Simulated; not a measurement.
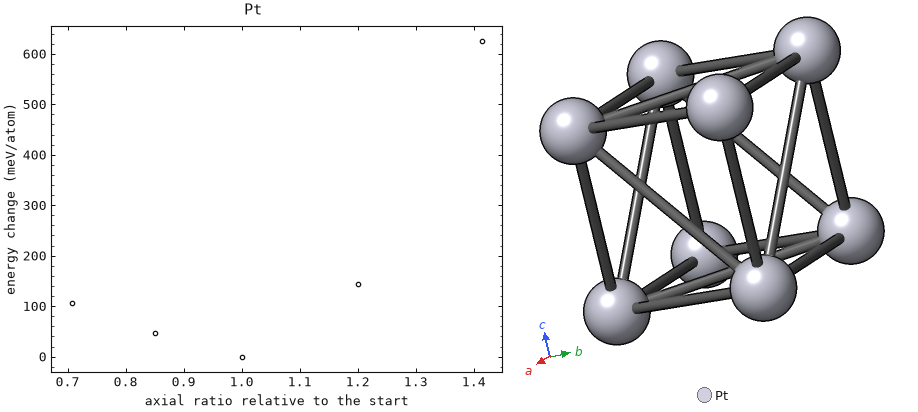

Plotted: energy change against relative axial ratio for Pt, space group Fm-3m (No. 225). The cell is drawn beside the plot.

The given structure:
```yaml
crystal:
  lattice:
    - [0.00000, 1.95790, 1.95790]
    - [1.95790, 0.00000, 1.95790]
    - [1.95790, 1.95790, 0.00000]
  atoms:
    - { symbol: Pt, position: [0.00000, 0.00000, 0.00000] }
```

Method: deformation of a crystal at fixed volume, lengths along the axis scaled against those across it, fractional coordinates fixed, by plane-wave density functional theory with PAW datasets, free energies less that of the undisturbed cell, pressure positive in compression; scalar-relativistic. Level: r2SCAN, no spin polarisation.

| setting | value |
| --- | --- |
| wave cutoff | 500 eV |
| k mesh | 24×24×24 |
| occupations | Gaussian |
| smearing width | 0.15 eV |
| k shift | (0, 0, 0) (mesh steps) |
| start | as given |
| path | tetragonal |
| axis direction | (0, 0, 1) (Cartesian unit vector) |

From this curve and the settings, what does the calculation give for the pressure at the same points?

The pressure goes from 8.7 GPa at relative axial ratio 0.707 to 29.8 GPa at 1.414, not monotonically, with a low of 5.4 GPa at 1.000.

```
axial ratio relative to the start  pressure (GPa)
                            0.707             8.7
                            0.850             7.1
                            1.000             5.4
                            1.200            10.9
                            1.414            29.8
```

Limits of the calculation: reference crystal is not relaxed.

Time and hardware: 5 of the runs behind this (r2SCAN single point) needed 14 to 65 s of wall time each (median 48 s), on one thread of Intel Xeon Platinum 8259CL (Skylake/Cascade Lake) or Intel Xeon at 2.5 GHz (Skylake/Cascade Lake). Launch command: `dft run input.yaml --threads 1 --pin off --max-ram 2560MiB --backend cpu --events-out ev --progress --plain --runs-dir out`. The hosts were shared, and the program was a development build.
